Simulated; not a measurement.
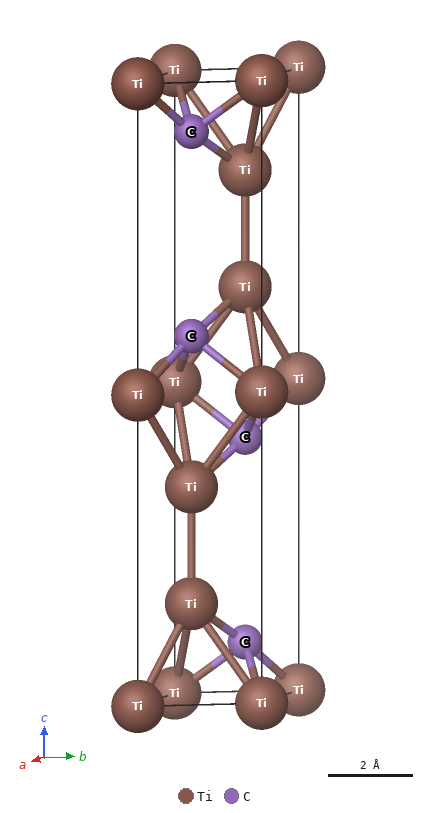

The crystal in a ball-and-stick representation, seen slightly off an axis. The outline marks the conventional unit cell. Cell: a = 3.04 Å, b = 3.04 Å, c = 14.98 Å, α = 90.00°, β = 90.00°, γ = 120.00°.

The structure was taken from a structure listed in the Materials Project. Earlier steps of the study, as a rule a relaxation of our own, may have changed the cell and positions, so they can lie some per cent off the listed ones. The program was used for an electronic-structure calculation on it.

**What structure is drawn here?**

The structure is one of Ti$_{3}$C$_{2}$. The structure has P6_3/mmc (No. 194) symmetry and a primitive hexagonal lattice. With Z = 2, the cell contains 6 Ti, 4 C. Counting atoms within bonding range gives coordination numbers of Ti 7 to 12 (mean 8.7) and C 6. Some metal-metal contacts may not be counted.

Electronic-structure method: DFT PBEsol, scalar-relativistic, plane waves, PAW. Parameters: a 420 eV plane-wave basis, Brillouin-zone sampling on a 12×12×4 mesh, Gaussian smearing of 0.1 eV, no spin polarisation.

**What does the calculation say: metal or gapped?**

No gap: in this calculation bands cross the Fermi level.

**How charged are the atoms, by the Bader scheme?**

Ti +1.06 to +1.60 e; C -1.86 e.

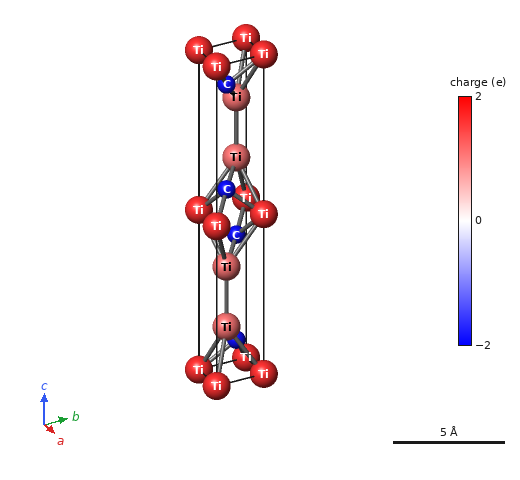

The atoms coloured by those charges. The run's cell of 10 atoms is drawn.

**Does the calculation find this structure at rest?**

Yes. All forces vanish to within 0.01 eV/Å. The pressure is 0.0 GPa, close to zero.

Time and hardware: a run of the PBEsol single point behind this (10 atoms in its input) took 80 s of wall time on 2 threads of Arm Neoverse V2, with a peak memory of 0.93 GiB. Command: `dft run input.yaml --threads 2 --pin off --max-ram 5120MiB --backend cpu --events-out ev --progress --plain --runs-dir out`. The host was shared, so the time is rough. The program was a development build.
